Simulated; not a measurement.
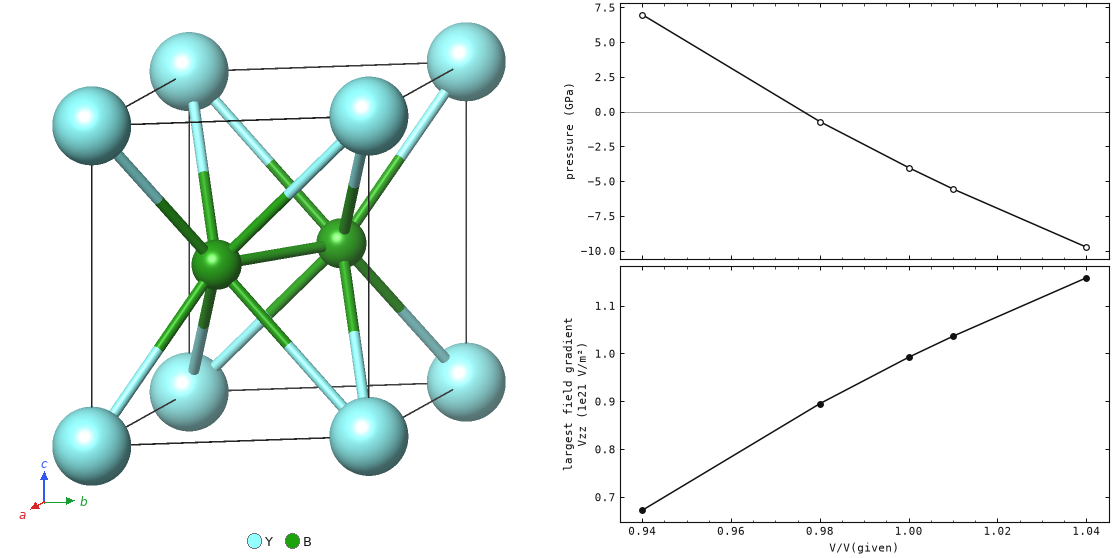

The figure shows the pressure and largest field gradient Vzz against V/V(given) for YB₂, space group P6/mmm (No. 191). The conventional cell is drawn beside the plot.

Structure:
```
Y B
1.0
     3.30420    0.00000    0.00000
    -1.65210    2.86152    0.00000
     0.00000    0.00000    3.84650
Y B
1 2
Direct
  0.00000 0.00000 0.00000
  0.33333 0.66667 0.50000
  0.66667 0.33333 0.50000
```

Computed with an electronic-structure code: periodic Kohn-Sham DFT of a crystal at fixed atoms, scaled to the stated factor times the given cell; pressure positive in compression. Level: PBEsol.

| setting | value |
| --- | --- |
| method | frozen-core PAW |
| relativity | scalar |
| k mesh | 11×11×9 |
| occupations | Fermi–Dirac |
| smearing width | 0.03 eV |
| wave cutoff | 420 eV |
| PAW set | soft_2 |

V(given) is 12.12 Å³/atom.

How does the pressure vary with V/V(given)?

It falls from 7.0 GPa at V/V(given) 0.94 to −9.7 GPa at 1.04, and changes sign near 0.98.

How does the largest field gradient Vzz vary with V/V(given)?

It rises from 0.672 1e21 V/m² at V/V(given) 0.94 to 1.158 1e21 V/m² at 1.04.

What does the calculation give for the volume at zero pressure from a fit of the pressures?

11.8 Å³/atom.

Caveats: PAW files made with PBE; no gap: field gradients move with the k mesh; the atomic fractions, and in a volume scan the shape, are frozen while scaling, which makes layered, chain and framework solids too stiff.

Run times: 5 timed runs behind this (inputs of 3 atoms) took 3.5 to 19 s of wall time each (median 3.8 s), on one thread of Arm Neoverse V1. Launch command: `dft run input.yaml --threads 1 --pin off --max-ram 4096MiB --backend cpu --events-out ev --progress --plain --runs-dir out`. The hosts were shared, and the program was a development build.
